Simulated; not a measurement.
# Ru: 6 runs along one coordinate

System: Ru (Cmcm, 2 atoms in the cell).
Method: DFT PBEsol, scalar-relativistic, plane waves, PAW, PAW set soft_1, no spin polarisation.

The 6 runs differ only in the geometry, by a shift of atoms along one path in a fixed cell. The shift s is measured from run 4: Ru1 moves along the Cartesian direction (0.00, 1.00, 0.00), and Ru2 with it in fixed proportion. The structure derives from an entry of the Crystallography Open Database.

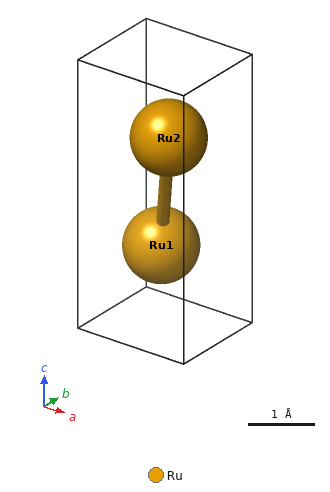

Figure 1. The structure of run 4 (ball-and-stick view of the cell of the calculation, seen slightly off an axis; atoms are numbered from 1 in the order of the input).

### Input of run 4
```yaml
crystal:
  lattice:
    - [2.6896847532, 0.0, 0.0]
    - [-1.3448423766, 2.3293353245, 0.0]
    - [0.0, 0.0, 4.2523798378]
  atoms:
    - { symbol: Ru, position: [0.3433576522, 0.6867153044, 0.25] }
    - { symbol: Ru, position: [0.6566423478, 0.3132846956, 0.75] }
basis:
  ecutwfc: 420
kpoints:
  mp_grid: { grid: [18, 18, 10] }
hamiltonian:
  xc: pbesol
  pseudopotentials: { kind: paw, paw: { folder: soft_1 } }
scf:
  occupations: { method: gaussian, width: 0.15 }
output:
  forces: true
  stress: true
  eigenvalues: true
```

Command:
```bash
dft run input.yaml --threads 1 --pin off --max-ram 2048MiB --backend cpu --events-out ev --progress --plain --runs-dir out
```

Run 3 differs from it as follows:
```diff
-    - { symbol: Ru, position: [0.3433576522, 0.6867153044, 0.25] }
-    - { symbol: Ru, position: [0.6566423478, 0.3132846956, 0.75] }
+    - { symbol: Ru, position: [0.3233090145, 0.646618029, 0.25] }
+    - { symbol: Ru, position: [0.6766909855, 0.353381971, 0.75] }
```

### Results, with one run withheld

| run | shift s of Ru1 (Å) | free energy per atom, from the lowest run given (meV) | pressure (GPa) | force along the path (eV/Å) |
| --- | --- | --- | --- | --- |
| 1 | −0.1867 | 135.83 | 3.72 | 4.326 |
| 2 | −0.1400 | 51.20 | 1.74 | 2.895 |
| 3 | −0.0934 | ? | ? | ? |
| 4 | 0.0000 | 0.00 | 0.49 | −1.370 |
| 5 | 0.0466 | 46.50 | 1.91 | −2.588 |
| 6 | 0.0933 | 119.62 | 4.26 | −3.664 |

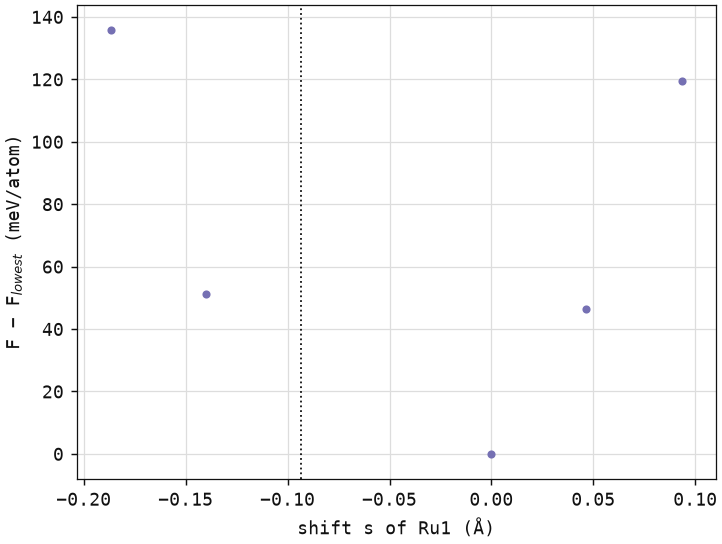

Figure 2. Free energy per atom of the runs given; the dotted line marks run 3.

Estimate the energy of run 3 from the others.

A cubic polynomial in the coordinate, fitted to the 5 runs given, misses them by at most 0.58 meV per atom. With x = s + 0.0374, it reads F = −14.384 + 131.77 x + 7210.9 x² − 2779 x³ (meV per atom). At run 3 it gives 1.34 meV per atom, and the run itself gives 0.65. The slope of the fit gives a force −dF/ds of 1.404 eV/Å along the path (summed over the atoms that move), and the printed forces give 1.448 eV/Å. The fit has its minimum at s = −0.0465 Å.

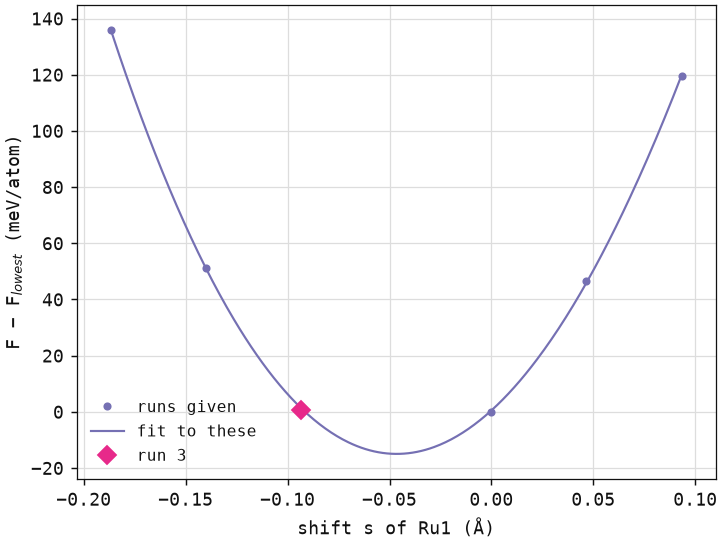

Figure 3. The fit and the withheld run.

### Output, shortened to warnings, some set-up lines, iterations and results (run 3)
```
Warning: [file] the record states the generating functional pbe (its physics header spells it `PBE`), which answers neither for hamiltonian.xc's functional nor for the pbesol family's — results may be inconsistent (PPs are generated against a specific XC)
Basis set: ecut = 420 eV, 537 PW (Γ), exchange–correlation on 36×36×60 points (8 copies of the dense FFT grid, shifted against one another)
Symmetry: 8 space group operations
k-points: 546 of 3240
Initial density: superposition of atomic densities (chi_scale 0.1, normalization cell)
[...]
SCF iter   1: F=—  HF=-11634.523968 eV  |F-HF|=—  |Δ(HF+E_count)|=         —  Δρ=1.31e-1  dr2=4.33e0  ethr=3.10e-3  ⟨swp⟩=5.0  Hψ=42192  notcnv=0
SCF iter   2: F=—  HF=-11633.471538 eV  |F-HF|=—  |Δ(HF+E_count)|=    1.05e0  Δρ=7.00e-2  dr2=1.22e0  ethr=3.10e-3  ⟨swp⟩=2.3  Hψ=22209  notcnv=0  defer=80
SCF iter   3: F=—  HF=-11633.067915 eV  |F-HF|=—  |Δ(HF+E_count)|=   4.04e-1  Δρ=3.93e-3  dr2=1.70e-3  ethr=3.10e-3  ⟨swp⟩=2.0  Hψ=17231  notcnv=0  defer=80
SCF iter   4: F=—  HF=-11633.069843 eV  |F-HF|=—  |Δ(HF+E_count)|=   1.93e-3  Δρ=4.44e-4  dr2=3.16e-5  ethr=5.32e-6  ⟨swp⟩=2.4  Hψ=23439  notcnv=0  defer=71
SCF iter   5: F=—  HF=-11633.069837 eV  |F-HF|=—  |Δ(HF+E_count)|=   6.02e-6  Δρ=1.75e-4  dr2=5.53e-6  ethr=9.86e-8  ⟨swp⟩=2.0  Hψ=18179  notcnv=0  defer=71
SCF iter   6: F=-11633.069835 eV  HF=-11633.069835 eV  |F-HF|=3.28e-8  |Δ(HF+E_count)|=   2.17e-6  Δρ=2.32e-5  dr2=5.48e-8  ethr=3.13e-10  ⟨swp⟩=4.2  Hψ=51629  notcnv=0
SCF 1 converged in 6 iterations: F = -11633.069835 eV  dr2 = 5.48e-8
SCF converged after 6 iterations
Free energy (F): -11633.069835 eV
Harris-Foulkes:  -11633.069835 eV  (|F-HF|=3.28e-8)
Internal energy: -11633.050644 eV  (E = F + TS)
E sigma→0 (E₀):  -11633.060239 eV
Entropy (-TS):   -0.019191 eV (-9.596 meV/atom)
Fermi energy:    23.730146 eV
--- Per-component energies (eV) ---
  E_band       = -100.614353
  E_kinetic    = 921.727160
  E_local      = -2501.795845  (includes V_loc(G=0)·N_el)
  E_nonlocal   = 828.594697
  E_hartree    = 827.133992
  E_xc         = -338.995503
  E_vxc        = -430.108039  (∫ρ·V_xc dr)
  E_paw        = -6880.025962  (= ΣΔE_a)
  E_vpaw       = -573.293518  (= ΣTr[D̂ρ^β])
  E_aug_tail   = 0.001186  (compensation charges beyond the density's cutoff)
  E_ewald      = -4490.196961
  E_core_change = 0.506593  (= ΣΔE_core)
  E_smearing   = -0.019191  (= −TS)
  E_closure    = 0.000000  (closes the sum)
  Σ components = -11633.069835   (vs F -11633.069835, Δ=0.00e0)
--- Forces (eV/Å), atoms counted from 1 ---
  atom   1  Ru     0.00000000     0.72420257     0.00000000
  atom   2  Ru     0.00000000    -0.72420257     0.00000000
  max |Σ_I F_I| component: 0.00e0 eV/Å
--- Stress (GPa, compression-positive) ---
        2.059291       0.000000       0.000000
        0.000000      -1.548843       0.000000
        0.000000       0.000000       0.917485
  P = ⅓ Tr σ = 0.4760 GPa (4.760 kbar)
```

Warnings of the run: the PAW datasets were made with another functional.

Run times: 6 timed runs behind this (PBEsol single point; inputs of 2 atoms) needed 6.6 to 9 s of wall time each (median 7.2 s), on one thread of Intel Xeon 6975P-C (Granite Rapids). The hosts were shared, and the program was a development build.
